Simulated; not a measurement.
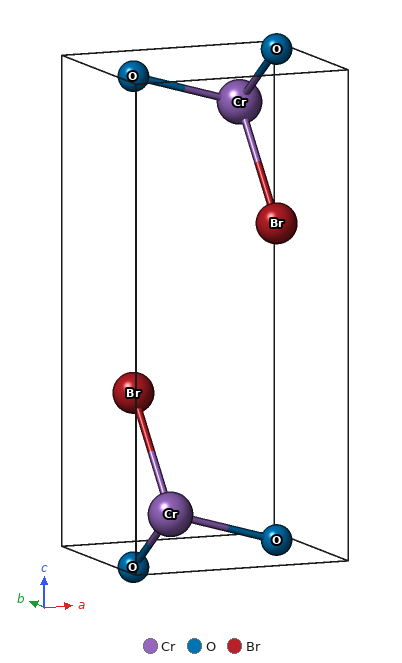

Figure: ball-and-stick view slightly off an axis. Thin lines show the simulation cell, with boundary atoms drawn in all their periodic places.

```yaml
crystal:
  lattice:
    - [3.84798, 0.00000, 0.00000]
    - [0.00000, 3.21943, 0.00000]
    - [0.00000, 0.00000, 8.32749]
  atoms:
    - { symbol: Cr, position: [0.25000, 0.25000, 0.10200] }
    - { symbol: Cr, position: [0.75000, 0.75000, 0.89800] }
    - { symbol: O, position: [0.25000, 0.75000, 0.96500] }
    - { symbol: O, position: [0.75000, 0.25000, 0.03500] }
    - { symbol: Br, position: [0.25000, 0.75000, 0.32000] }
    - { symbol: Br, position: [0.75000, 0.25000, 0.68000] }
```

Calculation details: DFT, PAW plane waves, PBE+U; plane-wave cutoff 420 eV, a 5×6×3 mesh of k-points, Fermi-Dirac smearing of 0.1 eV, U_eff = 5.53 eV on Cr d, collinear spins. The state is ferromagnetic. The pressure of the cell is 11 GPa.

Question: Give the Bader charge of each element.

Answer: Cr +1.71 e; Br -0.50 e; O -1.21 e.

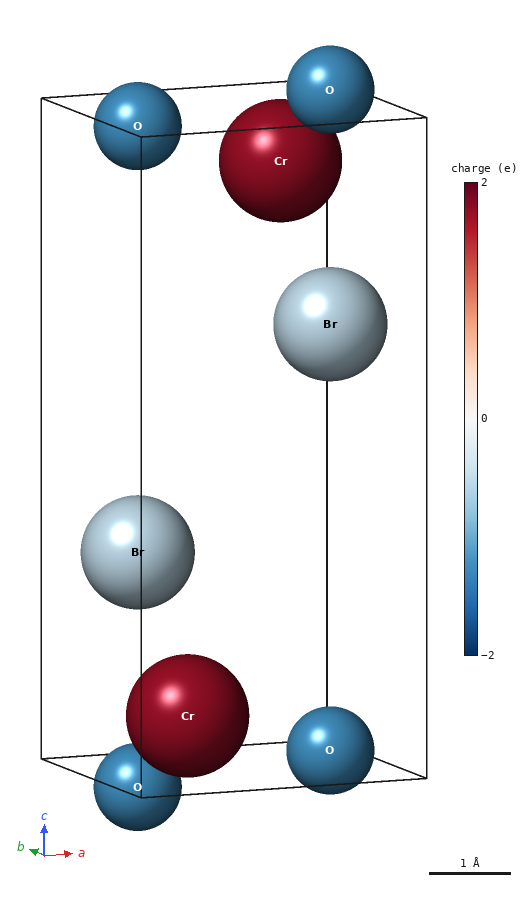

The atoms coloured by those charges.

The geometry is that of a structure as deposited in the Crystallography Open Database, scaled to 98.8 % of the listed volume, without relaxation. It went into a calculation with the program.

At this level of theory the cell isn't at rest (compressed, at 11 GPa and force components up to 1.6 eV/Å), so its distances can differ from those at equilibrium, the more so the softer the solid, and its magnetic state may change on relaxation.

The run behind this (6 atoms in its input) needed 52 s on one thread (processor not recorded). The program was a development build.
